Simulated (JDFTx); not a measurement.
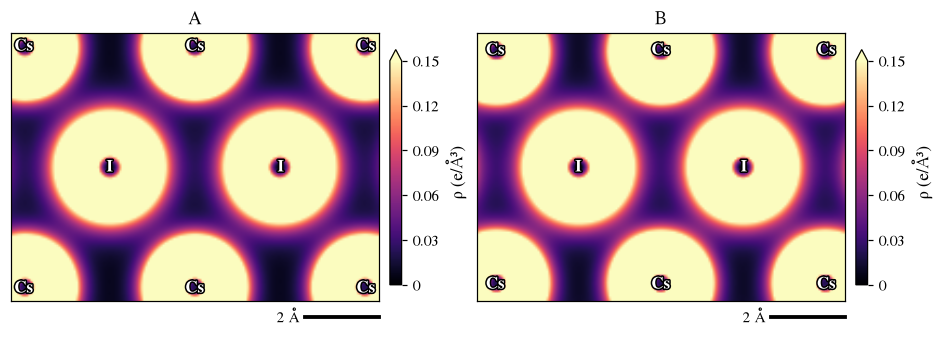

CsI. The valence charge density (pseudo) of two cells that differ in size, on the (11̄0) plane of each (indices in the axes of the calculation cell), at one length scale and on one colour scale; one has 45.7 and the other 50.5 Å³ an atom.

The calculation used Kohn-Sham DFT of a periodic cell, RPBE, PseudoDojo-SR-PBE-0.5-standard in JDFTx 1.7.0 (patched build).

In a pseudopotential calculation such maps are meaningful between the atoms, not at the nuclei.

The larger cell:

```cif
data_structure
_symmetry_space_group_name_H-M 'P 1'
_symmetry_Int_Tables_number 1
_cell_length_a 4.6563
_cell_length_b 4.6563
_cell_length_c 4.6563
_cell_angle_alpha 90.000
_cell_angle_beta 90.000
_cell_angle_gamma 90.000
_cell_volume 100.95
loop_
_atom_site_label
_atom_site_type_symbol
_atom_site_fract_x
_atom_site_fract_y
_atom_site_fract_z
_atom_site_occupancy
Cs1 Cs 0.00000 0.00000 0.00000 1
I1 I 0.50000 0.50000 0.50000 1
```

The smaller cell: a = 4.505 Å, b = 4.505 Å, c = 4.505 Å, α = 90.00°, β = 90.00°, γ = 90.00°.

**Which panel shows the smaller cell, and what does the compression change?**

Panel B is the smaller cell, by 9 % in volume. From the larger cell to the smaller, the shortest Cs–I contact goes from 4.03 to 3.90 Å, and the density at its midpoint from 0.05 to 0.06 e/Å³; the pressure goes from 1.2 to 2.7 GPa; the Kohn–Sham gap goes from 4.0 eV to 4.3 eV.

Of two timed runs behind this (RPBE equation of state; inputs of 2 atoms), the shorter needed 3.3 min of wall time and the longer 3.5 min, on one thread of Arm Neoverse V1. Launch command: `jdftx -c 1 -i CsI.in -o CsI.out`. The hosts were shared with other jobs.
